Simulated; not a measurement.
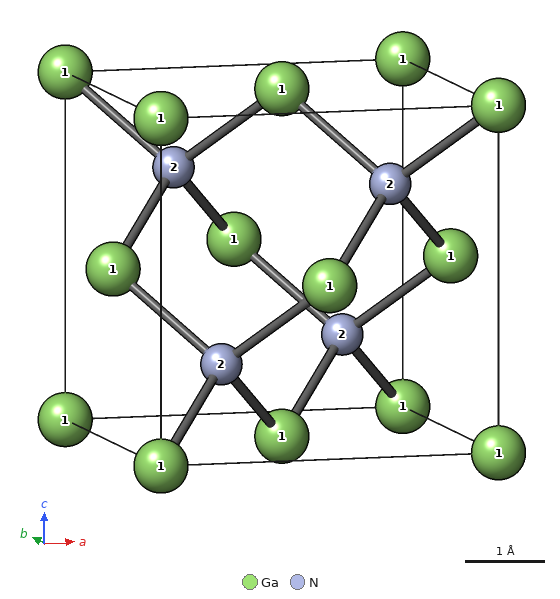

The starting point is a crystal of GaN (built on the database structure type) at its r2SCAN-relaxed geometry. The picture is a ball-and-stick view of the conventional cell (4 times the calculation's cell), seen slightly off an axis. Lengths and directions refer to the drawn axes.

The calculation used an electronic-structure code, DFT, PBE, plane waves, PAW. (plane-wave cutoff 420 eV; k-point mesh 10 × 10 × 10; occupations fermi dirac; smearing width 0.02 eV; no spin polarisation)

Change: The cell is strained by +1.2 % along [1 0 −1], −1.2 % along [1 0 1], none along the third axis (volume 0.0 %). The atoms were relaxed with r2SCAN under that strain, and this is a single point on that geometry.

Q: What does the calculation give for the changed structure?

A: It costs 3.2 meV per atom. Pressure: 6.2 GPa before, 6.3 GPa after. The principal stresses (compression positive) are 10.0 GPa along [1 0 1], 6.2 GPa along b, 2.5 GPa along [1 0 −1]. The largest forces, 0.018 eV/Å, act on Ga1 and N2. Among the bonded contacts that change: Ga–N 1.948 → 1.941 to 1.954 Å. The space group (tolerance 0.01 Å) goes from F-43m (No. 216) to Imm2 (No. 44).

Run times: of two timed runs behind this (PBE single point; inputs of 2 atoms), the shorter took 0.56 s of wall time and the longer 1.4 s, on 4 threads of Arm Neoverse V2. Launch command: `dft run input.yaml --threads 4 --pin off --max-ram 4608MiB --backend cpu --events-out ev --progress --plain --runs-dir out`. The hosts were shared, so the times are rough. The program was a development build.
